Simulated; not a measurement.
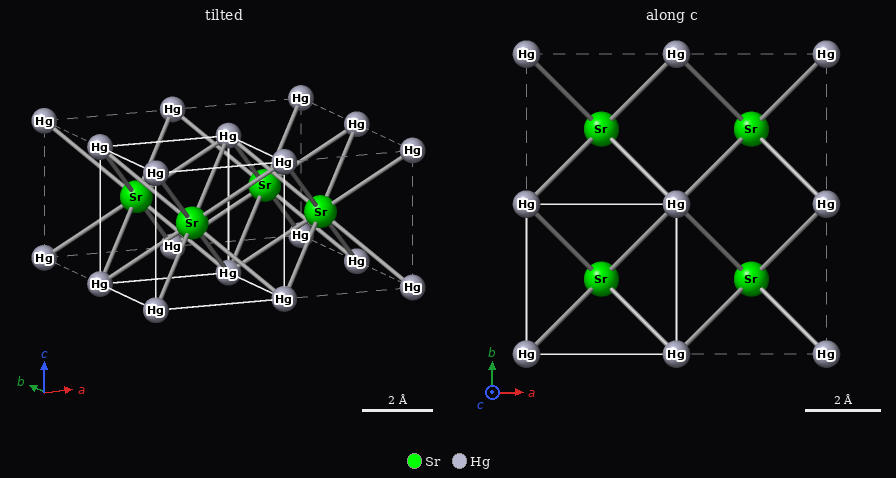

An orthographic ball-and-stick view of the structure, slightly off an axis and along the c axis. One conventional unit cell is drawn solid; the view covers 2×2×1 cells.

What structure is drawn here?

The stoichiometry is SrHg. Its lattice is primitive cubic, its space group Pm-3m (No. 221). The arrangement is known as caesium chloride (CsCl, B2) type. It has 2 atoms to the cell (1 Sr, 1 Hg). Sr is coordinated by eight Hg in a cubic arrangement at about 3.5 Å. Each Hg has eight Sr in a cubic arrangement at about 3.5 Å. The bonds build a three-dimensional framework.

Origin of the cell: a structure listed in the Materials Project. The geometry was optimised with DFT PBE, scalar-relativistic, plane waves, PAW.

A run of the PBE cell relaxation behind this (2 atoms in its input) took 19 s of wall time on one thread (processor not recorded). The program was a development build.
